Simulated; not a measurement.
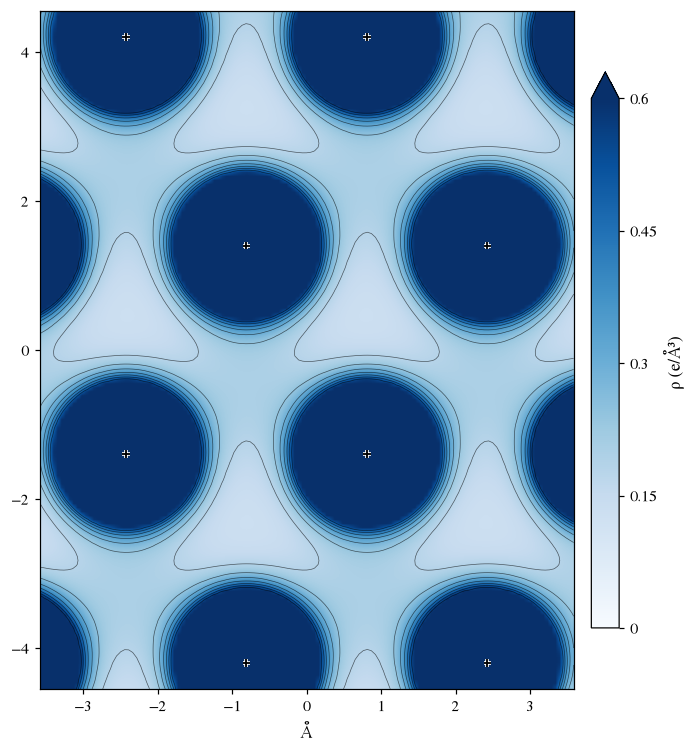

The valence charge density (pseudo) on a plane through atoms (crosses mark nuclei in the plane).

Method: DFT PBE, scalar-relativistic, plane waves, PAW.

Candidates:
A. LiSi₈C₈ (cell with a defect), a = 6.19 Å, b = 6.19 Å, c = 6.19 Å, α = 60.00°, β = 60.00°, γ = 60.00°. The program warned that a starting moment wasn't kept; spin-polarised, but the moments vanished.
B. VSi₂, a = 4.50 Å, b = 4.50 Å, c = 6.46 Å, α = 90.00°, β = 90.00°, γ = 120.00°. Space group P6₄22; changed on purpose from its base cell (strained, and its atoms moved where the space group lets them); not relaxed (largest force 0.5 eV/Å); computed pressure about 2 GPa in this cell; computed without spin polarisation.
C. Zr, a = 3.23 Å, b = 3.23 Å, c = 5.17 Å, α = 90.00°, β = 90.00°, γ = 120.00°. Space group P6₃/mmc.

Question: Which candidate gave the map?

Answer: Candidate C: Zr on the (001) plane of the conventional cell, which holds Zr. Zr–Zr (3.23 Å): ρ is about 0.17 e/Å³ halfway.

Wall-clock times: PBE relaxation (17 atoms), 8.4 s on 4 threads of Intel Xeon 6975P-C (Granite Rapids); PBE single point (9 atoms), 11 s on 2 threads (processor not recorded); PBE cell relaxation (2 atoms), 11 s on 2 threads of Arm Neoverse V1. This isn't a like-for-like benchmark. Some hosts were shared, and the program was a development build.
